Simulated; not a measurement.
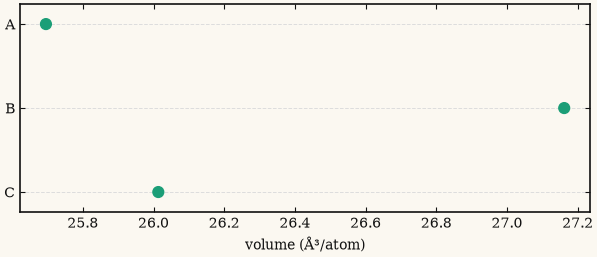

The plot gives the computed volume by functional for Rb₂PtC₂, space group P-3m1 (No. 164). The labels are replaced by letters. In alphabetical order the cases are: PBE; PBE+D3(BJ); PBEsol.

The cell holds 5 atoms.

Method: volume and cell lengths of one structure relaxed by several density functionals; plane waves with PAW datasets, Γ-centred k mesh. All runs: no spin polarisation.

- occupations: Gaussian
- smearing width: 0.02 eV

The space group named is that of the starting cell.

### Which letter stands for which functional?

A: PBEsol (25.7 Å³/atom); B: PBE (27.2 Å³/atom); C: PBE+D3(BJ) (26.0 Å³/atom).

Timing: 3 of the runs behind this (inputs of 5 atoms) took 32 to 38 s of wall time each, on one thread of Arm Neoverse V2. The hosts were shared with other jobs. The program was a development build.
